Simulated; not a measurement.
System: simple cubic Sb, space group Pm-3m (No. 221), 1 atom in the cell. The cell is scaled at fixed shape and fractional positions; at the middle volume, cubic a = 3.160 Å. Computed with an electronic-structure code: PBE, all-electron LAPW, no spin polarisation, no spin-orbit coupling, 8×8×8 k mesh, Fermi-Dirac smearing of 0.05 eV.

It is a metal. At 31.55 Å³/atom some levels near the Fermi level are Γ triple above at +3.17 eV, M single above at +2.45 eV and R triple below at −1.46 eV (named by k point, degeneracy and side).

### How does each level move against the Fermi level from 29.66 Å³/atom to 33.45 Å³/atom?

Γ triple above goes from +3.34 to +3.02 eV, M single above goes from +2.23 to +2.64 eV and R triple below goes from −1.57 to −1.36 eV.

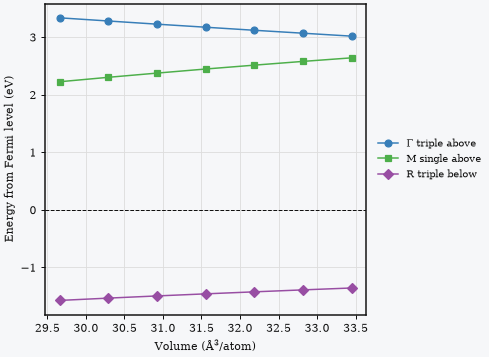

Levels at named k points against volume, from the Fermi level of each run. Each is named by its point, its degeneracy (spin aside) and its side of the Fermi level at the middle volume, where it is the nearest level on that side.

| volume | Γ triple above (eV) | M single above (eV) | R triple below (eV) |
| --- | --- | --- | --- |
| 29.66 Å³/atom | 3.34 | 2.23 | −1.57 |
| 30.29 Å³/atom | 3.28 | 2.30 | −1.53 |
| 30.92 Å³/atom | 3.23 | 2.38 | −1.50 |
| 31.55 Å³/atom | 3.17 | 2.45 | −1.46 |
| 32.19 Å³/atom | 3.12 | 2.51 | −1.42 |
| 32.82 Å³/atom | 3.07 | 2.58 | −1.39 |
| 33.45 Å³/atom | 3.02 | 2.64 | −1.36 |

Spin-orbit coupling is left out, which matters for Sb. This isn't the form of Sb at room conditions, which is rhombohedral. The Fermi level is that of this mesh and smearing. The pressure runs from 1 to −5 GPa along the series.

Timing: 7 timed runs behind this (PBE single point) took 3.8 to 5.2 s of wall time each (median 4.6 s), on one thread of Intel Xeon Platinum 8259CL (Skylake/Cascade Lake). Launch command: `dft run input.yaml --threads 1 --pin off --max-ram 2560MiB --backend cpu --events-out ev --progress --plain --runs-dir out`. The hosts were shared, and the program was a development build.
